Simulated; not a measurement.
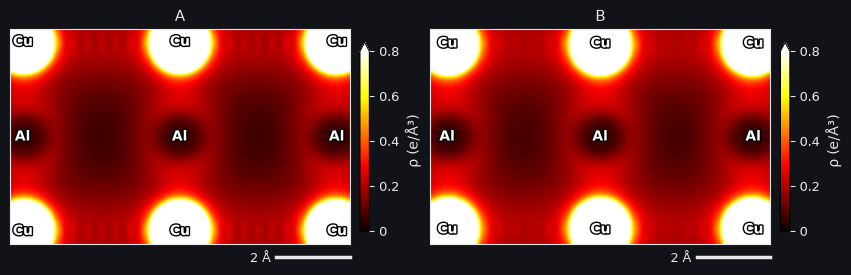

Al2Cu. The valence charge density (pseudo) of two cells that differ in size and shape, on the (101̄) plane of each (indices in the axes of the calculation cell), at one length scale and on one colour scale; one has 16.8 and the other 17.7 Å³ an atom.

Computed with an electronic-structure code, DFT PBE, scalar-relativistic, plane waves, PAW.

Which is the denser cell? Describe the effect of the change.

Panel B is the smaller cell, by 5 % in volume. From the larger cell to the smaller, the shortest Al–Cu contact goes from 2.58 to 2.54 Å, and the density at its midpoint from 0.27 to 0.29 e/Å³; the pressure goes from −6 to −2.2 GPa.

PAW datasets: the set soft_1.

Of two timed runs behind this (PBE single point; inputs of 3 atoms), the shorter took 14 s of wall time and the longer 15 s, on 2 threads of Arm Neoverse N1. The hosts were shared with other jobs. The program was a development build.
